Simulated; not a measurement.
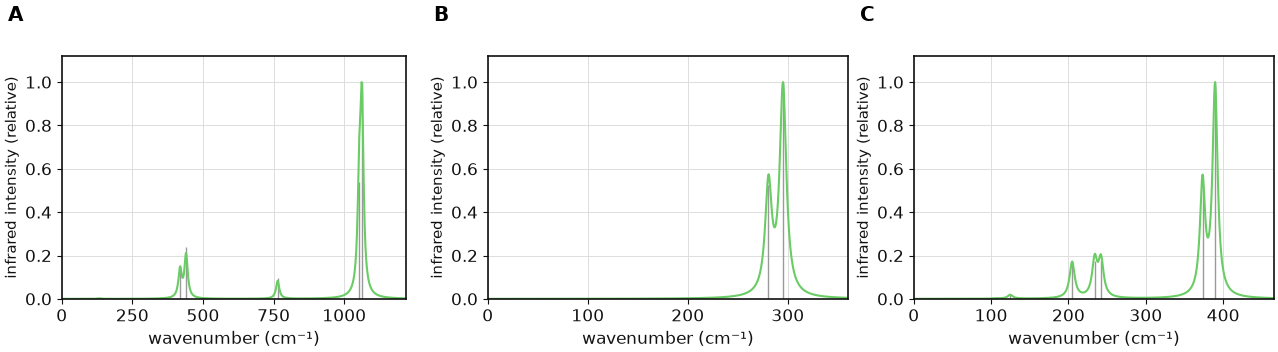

Each panel shows the infrared spectrum of the zone-centre phonons for one of these solids: LiBr, P6_3mc (No. 186), 24.5 Å³/atom; SiO₂, I-42d (No. 122), 15.2 Å³/atom; ZnSiAs₂, I-42d (No. 122), 21.3 Å³/atom.

How it was computed, with an electronic-structure code: perturbation theory at the zone centre of a relaxed insulator, optical modes (intensities summed over a level), dielectric tensors and Born charges, a negative frequency is imaginary, spin-unpolarised plane waves. Level: PBEsol.

Match the panels to the solids.

A is SiO₂ (strongest line at 1062.8, highest clear line at 1062.8 cm⁻¹); B is LiBr (strongest line at 295.2, highest clear line at 295.2 cm⁻¹); C is ZnSiAs₂ (strongest line at 389.5, highest clear line at 389.5 cm⁻¹).

For ZnSiAs₂, limits of the calculation: response not fully shown to be converged on the k mesh.

Timing: 3 timed runs behind this (PBEsol phonon) took 28 s to 15 min of wall time each, on 2 threads of AMD EPYC 7R13 (Zen 3). The hosts were shared, and the program was a development build.
